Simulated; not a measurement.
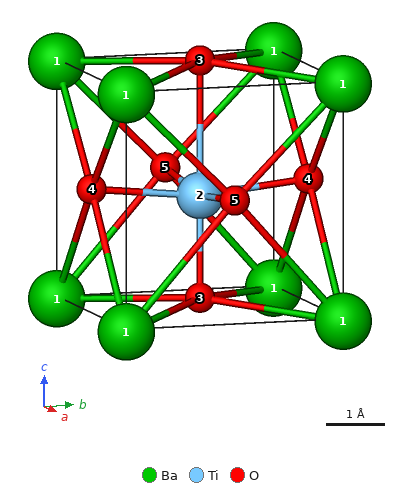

Figure 1. The structure (ball-and-stick view of the cell of the calculation, seen slightly off an axis; atoms are numbered from 1 in the order of the input).

**Run report: BaTiO3, band-structure calculation (part 1 of 2)**

BaTiO3 (P4mm, 5 atoms in the cell), computed with DFT PBE+U, scalar-relativistic, plane waves, PAW, Ueff = 4 eV on Ti d, spin-polarised.

The structure derives from an entry of the Crystallography Open Database. Figures and captions count atoms from 1; the log counts them from 0 in places.

### Log
```
Ba: projections on atomic orbitals take those of the free atom [Kr 4d10] 5s2 5p6 6s2, of charge +0.00 (hamiltonian.pseudopotentials.projection_atoms); the dataset's partial waves leave at most 9.7e-6 of an orbital's norm unspanned inside its sphere
Ti: projections on atomic orbitals take those of the free atom [Ne] 3s2 3p6 3d2 4s2, of charge +0.00 (hamiltonian.pseudopotentials.projection_atoms); the dataset's partial waves leave at most 4.1e-7 of an orbital's norm unspanned inside its sphere
O: projections on atomic orbitals take those of the free atom [He] 2s2 2p4, of charge +0.00 (hamiltonian.pseudopotentials.projection_atoms); the dataset's partial waves leave at most 1.9e-8 of an orbital's norm unspanned inside its sphere
scf.n_extra_bands = 12 over 20 filled bands (N_el = 40.0): the run solves 32 bands
Engine: dft, aarch64-unknown-linux-gnu
Pseudopotentials: kind: paw
Pseudopotential: Ba, paw, valence charge 10, recommended cutoff 420 eV (normal), Ba.paw
Pseudopotential: Ti, paw, valence charge 12, recommended cutoff 420 eV (normal), Ti.paw
Pseudopotential: O, paw, valence charge 6, recommended cutoff 420 eV (normal), O.paw
Functional definition: PBE
  parameter kappa = 0.804
  parameter beta = 0.06672455060314922
  exchange = pbe_x(kappa = kappa, mu = beta*pi^2/3)
  correlation = pbe_c(beta = beta)
Crystal: 5 atoms, lattice volume = 66.741 Å³
Basis set: ecut = 420 eV, 1303 PW (Γ), exchange–correlation on 54×54×60 points (8 copies of the dense FFT grid, shifted against one another)
Bands: 32, of which v1, the nominal top of the filled ones, is band 20 counted from 1 (19 counted from 0)
Symmetry: 8 space group operations
Space group: P4mm (ITA 99), of the structure as read, at distance tolerance 4.1e-5 Å
Magnetic group: BNS 99.163 (UNI 823), of the structure as read, at distance tolerance 4.1e-5 Å
k-points: 75 of 512 (time reversal used)
Non-local potential: Ba, projectors of the file, l = 0: 3, l = 1: 2, l = 2: 2, l = 3: 2
Non-local potential: Ti, projectors of the file, l = 0: 3, l = 1: 2, l = 2: 3, l = 3: 1
Non-local potential: O, projectors of the file, l = 0: 2, l = 1: 2, l = 2: 1
PAW form: soft (Blöchl's): semilocal exchange-correlation on the pseudo side does not see the compensation charge
PAW one-centre angular grid: Ba, 194 points (default); XC on 64 Gauss nodes
PAW one-centre angular grid: Ti, 590 points (default); XC on 64 Gauss nodes
PAW one-centre angular grid: O, 110 points (default); XC on 64 Gauss nodes
Initial density: superposition of atomic densities (chi_scale 0.1, normalization cell, long waves kept (reshape's long-wave potential 0.00 eV rms))
Starting moments: Σ|m| = 1 μB on 1 of 5 sites
Initial wavefunctions: pseudopotential atomic-orbital guess
Functional: x = pbe(κ = 0.804, μ = 0.2195149727645171), c = pbe(β = 0.06672455060314922)
SCF iter   1: F=—  HF=-10156.445510 eV  |F-HF|=—  |Δ(HF+E_count)|=         —  Δρ=5.18e-2 (↑5.18e-2 ↓2.58e-2)  dr2=3.04e0  dr2_m=5.25e-1  M=0.000 μB ∫|m|=0.375 μB  β_m=0.30  ethr=3.10e-3  ⟨swp⟩=8.1  Hψ=28092  notcnv=0  defer=31
preconditioner: auto → Resta (q_TF=auto, 2.505 Å⁻¹)  ε∞=4.4  [insulator: Δε(μ)=2.607 eV  Ē_g=13.581 eV  σ=0.020 eV  W_gap=1.00  n_scr=18 (ndim 8)  ℏωp=24.9 eV  f_vac=0.000  D(μ)=0.00/eV (n_scr^D=0)  ε∞_Penn≈4.4]
spin=Collinear: Resta preconditioning applied to the charge; magnetization (m = ρ↑ − ρ↓) channel mixes plain (no charge-response kernel on spin).
SCF iter   2: F=—  HF=-10156.130197 eV  |F-HF|=—  |Δ(HF+E_count)|=   3.15e-1  Δρ=3.27e-2 (↑3.27e-2 ↓2.16e-2)  dr2=1.15e0  dr2_m=2.58e-1  M=0.000 μB ∫|m|=0.368 μB  β_m=0.30  ethr=3.10e-3  ⟨swp⟩=2.3  Hψ=6898  notcnv=0  defer=971
SCF iter   3: F=—  HF=-10156.011268 eV  |F-HF|=—  |Δ(HF+E_count)|=   1.19e-1  Δρ=1.94e-2 (↑1.41e-2 ↓1.94e-2)  dr2=1.87e-1  dr2_m=1.26e-1  M=0.000 μB ∫|m|=0.363 μB  β_m=0.30  ethr=2.88e-3  ⟨swp⟩=3.6  Hψ=8178  notcnv=0  defer=942
SCF iter   4: F=—  HF=-10156.045555 eV  |F-HF|=—  |Δ(HF+E_count)|=   3.43e-2  Δρ=1.24e-2 (↑1.24e-2 ↓1.18e-2)  dr2=5.57e-2  dr2_m=7.71e-2  M=0.000 μB ∫|m|=0.289 μB  β_m=0.30  ethr=4.68e-4  ⟨swp⟩=2.9  Hψ=8122  notcnv=0  defer=962
SCF iter   5: F=—  HF=-10156.086936 eV  |F-HF|=—  |Δ(HF+E_count)|=   4.14e-2  Δρ=1.26e-2 (↑5.02e-3 ↓1.26e-2)  dr2=8.12e-2  dr2_m=4.11e-2  M=0.000 μB ∫|m|=0.265 μB  β_m=0.30  ethr=1.39e-4  ⟨swp⟩=3.0  Hψ=7857  notcnv=0  defer=962
SCF iter   6: F=—  HF=-10156.091576 eV  |F-HF|=—  |Δ(HF+E_count)|=   4.64e-3  Δρ=7.54e-3 (↑7.54e-3 ↓6.02e-3)  dr2=2.20e-3  dr2_m=2.77e-2  M=0.000 μB ∫|m|=0.209 μB  β_m=0.30  ethr=1.39e-4  ⟨swp⟩=3.0  Hψ=8676  notcnv=0  defer=987
SCF iter   7: F=—  HF=-10156.102046 eV  |F-HF|=—  |Δ(HF+E_count)|=   1.05e-2  Δρ=5.95e-3 (↑4.55e-3 ↓5.95e-3)  dr2=2.39e-3  dr2_m=1.67e-2  M=0.000 μB ∫|m|=0.179 μB  β_m=0.30  ethr=5.49e-6  ⟨swp⟩=2.4  Hψ=8281  notcnv=0  defer=987
Mixer restart at iter 7: flushing history
spin-set hold released at iteration 7 (site moments contracting): the magnetisation degrees of freedom join the quasi-Newton model from the next iteration; the mixer history was flushed
SCF iter   8: F=—  HF=-10156.108034 eV  |F-HF|=—  |Δ(HF+E_count)|=   5.99e-3  Δρ=4.33e-3 (↑4.07e-3 ↓4.33e-3)  dr2=2.33e-4  dr2_m=1.07e-2  M=0.000 μB ∫|m|=0.150 μB  β_m=0.65  ethr=5.49e-6  ⟨swp⟩=2.0  Hψ=5651  notcnv=0  defer=987
SCF iter   9: F=—  HF=-10156.120257 eV  |F-HF|=—  |Δ(HF+E_count)|=   1.22e-2  Δρ=2.94e-3 (↑6.47e-4 ↓2.94e-3)  dr2=8.18e-3  dr2_m=8.69e-4  M=0.000 μB ∫|m|=0.054 μB  β_m=0.56  ethr=5.82e-7  ⟨swp⟩=2.6  Hψ=8934  notcnv=0  defer=987
SCF iter  10: F=—  HF=-10156.119540 eV  |F-HF|=—  |Δ(HF+E_count)|=   7.18e-4  Δρ=7.92e-4 (↑7.92e-4 ↓6.04e-4)  dr2=5.50e-5  dr2_m=2.92e-4  M=0.000 μB ∫|m|=0.024 μB  β_m=0.78  ethr=5.82e-7  ⟨swp⟩=2.7  Hψ=8461  notcnv=0  defer=997
SCF iter  11: F=—  HF=-10156.119762 eV  |F-HF|=—  |Δ(HF+E_count)|=   2.22e-4  Δρ=1.90e-4 (↑1.38e-4 ↓1.90e-4)  dr2=1.41e-5  dr2_m=1.27e-5  M=0.000 μB ∫|m|=0.006 μB  β_m=0.79  ethr=1.37e-7  ⟨swp⟩=2.2  Hψ=7316  notcnv=0  defer=997
SCF iter  12: F=—  HF=-10156.119773 eV  |F-HF|=—  |Δ(HF+E_count)|=   1.14e-5  Δρ=8.74e-5 (↑8.74e-5 ↓8.09e-5)  dr2=1.49e-5  dr2_m=3.10e-7  M=0.000 μB ∫|m|=0.001 μB  β_m=0.62  ethr=3.54e-8  ⟨swp⟩=2.1  Hψ=6566  notcnv=0  defer=997
SCF iter  13: F=—  HF=-10156.119770 eV  |F-HF|=—  |Δ(HF+E_count)|=   2.96e-6  Δρ=1.57e-5 (↑9.52e-6 ↓1.57e-5)  dr2=1.52e-7  dr2_m=4.76e-8  M=0.000 μB ∫|m|=0.000 μB  β_m=0.65  ethr=3.54e-8  ⟨swp⟩=2.0  Hψ=5929  notcnv=0  defer=996
iter 14 did not close the SCF: its close was put off for a magnetic moment that had not settled (scf_convergence_deferred on its scf_iter line)
SCF iter  14: F=-10156.119770 eV  HF=-10156.119770 eV  |F-HF|=1.07e-8  |Δ(HF+E_count)|=   1.07e-7  Δρ=6.60e-6 (↑4.24e-6 ↓6.60e-6)  dr2=2.23e-8  dr2_m=1.16e-8  M=0.000 μB ∫|m|=0.000 μB  β_m=0.82  ethr=2.50e-10  ⟨swp⟩=16.5  Hψ=38840  notcnv=0
iter 15 did not close the SCF: its close was put off for a magnetic moment that had not settled (scf_convergence_deferred on its scf_iter line)
SCF iter  15: F=-10156.119770 eV  HF=-10156.119770 eV  |F-HF|=3.17e-10  |Δ(HF+E_count)|=   2.52e-8  Δρ=7.19e-7 (↑6.14e-7 ↓7.19e-7)  dr2=2.20e-10  dr2_m=2.04e-10  M=0.000 μB ∫|m|=0.000 μB  β_m=0.91  ethr=5.57e-11  ⟨swp⟩=5.1  Hψ=23149  notcnv=0
SCF iter  16: F=-10156.119770 eV  HF=-10156.119770 eV  |F-HF|=2.55e-11  |Δ(HF+E_count)|=  5.02e-10  Δρ=1.73e-7 (↑1.73e-7 ↓1.15e-7)  dr2=3.86e-11  dr2_m=5.12e-12  M=0.000 μB ∫|m|=0.000 μB  ethr=1.00e-12  ⟨swp⟩=4.6  Hψ=20344  notcnv=0
SCF 1 converged in 16 iterations: F = -10156.119770 eV  dr2 = 3.86e-11
  greatest PAW one-centre occupation: 0.999 electrons in one spin orbital (limit 2), on the Ti atom at site 1 (counted from 0), in its partial waves of l = 0
```

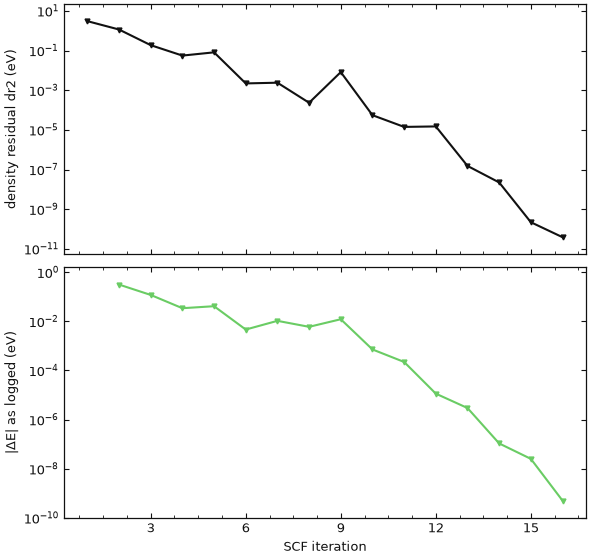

Figure 2. Convergence of the self-consistent field: density residual dr2 and size of the energy change against the SCF iteration. The residual comes down, with one marked jump up, by a factor of about 40, at step 9.

```
WARN: the starting moments were not kept: the SCF closed with an absolute magnetisation of 2.4e-6 μB, where they sum to 1 μB in size (1 site). That is at most 0.1 of that sum. Measured as dr2_m measures the in/out step, that magnetisation stands 1.7e-12 eV from none, at or under the dr2_threshold of 1.0e-7 eV: it is no larger than a step whose dr2_m would equal this threshold. The system may hold no moment; this SCF shows only that its start led to no more than that. To try another start: raise the starting moments (crystal.atoms[].spin, magnetization.per_species, magnetization.initial_magnetization, or on a non-collinear deck that types none of these the spinor_matrix: blocks that start its atoms; where the total moment is fixed, keep their sum and leave initial_magnetization as it is; typed ones take the place of any that the run laid by itself, positive ones on a crystal's lanthanoids without a Hubbard term where scf.initial_density.shell_occupations: [] is typed) or, if the notice of its spin-set hold's release reads "site moments contracting" or "site moments show no strong build", lengthen the hold (scf.mixing.spin_hold: { on: { confirm: 4 } }). Each may lead to a state that holds a moment. A second SCF, from the converged charge density, with the starting moments and any scf.initial_density.shell_occupations laid on it anew, would have followed, and was not run: the deck does not ask for one (magnetization.retry_lost_moments is false, the default). To let it run, set magnetization.retry_lost_moments: true and run the deck again, where that key's refused combinations let it; where memory then withholds it, that run's warning says so.
NSCF: frozen V_eff on 129 k-points
NSCF: frozen V_eff on 196 k-points
SCF converged after 16 iterations
Magnetization: 0.0000 μB (20.0000 up, 20.0000 down)
Absolute magnetization: 0.0000 μB (∫|ρ↑−ρ↓|, with the PAW one-centre terms)
Spin contamination: 0.0000 ħ² per cell (⟨S²⟩ above its minimum at these occupations)
Per-site moments (μB) at R_I (Å): [(9.463214615763944e-9, 1.1559890756892004), (3.42798831116167e-7, 0.7473997823729261), (-6.905877781477256e-7, 0.7473997823729261), (5.993721672232892e-8, 0.8262178266664004), (5.993721676735483e-8, 0.8262178266664004)]
Free energy (F): -10156.119770 eV
Harris-Foulkes:  -10156.119770 eV  (|F-HF|=2.55e-11)
Internal energy: -10156.119770 eV  (E = F + TS)
E sigma→0 (E₀):  -10156.119770 eV
Fermi energy:    11.310225 eV
--- Per-component energies (eV) ---
  E_band       = -164.061187
  E_kinetic    = 968.625957
  E_local      = -2171.882639  (includes V_loc(G=0)·N_el)
  E_nonlocal   = 202.331873
  E_hartree    = 844.127289
  E_xc         = -491.238617
  E_vxc        = -545.756000  (∫ρ·V_xc dr)
  E_hubbard    = 3.390031  (on-site DFT+U / exact-exchange correction)
  E_vhub       = 2.359371  (the Hubbard potential's part of the band-sum identity)
  E_paw        = -6743.917502  (= ΣΔE_a)
  E_vpaw       = -308.001946  (= ΣTr[D̂ρ^β])
  E_aug_tail   = 0.007470  (compensation charges beyond the density's cutoff)
  E_ewald      = -2767.563631
  E_smearing   = -0.000000  (= −TS)
  E_closure    = -0.000000  (closes the sum)
  Σ components = -10156.119770   (vs F -10156.119770, Δ=0.00e0)
--- Forces (eV/Å), atoms counted from 1 ---
  atom   1  Ba    -0.00000000     0.00000000    -0.02443171
  atom   2  Ti     0.00000000     0.00000000     0.34278000
  atom   3  O     -0.00000000     0.00000000    -0.30899657
  atom   4  O     -0.00000000     0.00000000    -0.00467527
  atom   5  O      0.00000000    -0.00000000    -0.00467527
  max |Σ_I F_I| component: 1.19e-6 eV/Å
--- Stress (GPa, compression-positive) ---
        1.246810       0.000000       0.000000
        0.000000       1.246810       0.000000
        0.000000       0.000000       1.411842
  P = ⅓ Tr σ = 1.3018 GPa (13.018 kbar)
--- Band table (eV; the first three rows and the last of 150) ---
```

Run time: a run of the PBE+U single point behind this (5 atoms in its input) took 1.9 min on 2 threads of Arm Neoverse V1, with a peak memory of 0.78 GiB. The command was `dft run input.yaml --threads 2 --pin off --max-ram 5120MiB --backend cpu --events-out ev --progress --plain --runs-dir out`. The host was shared, and the program was a development build.
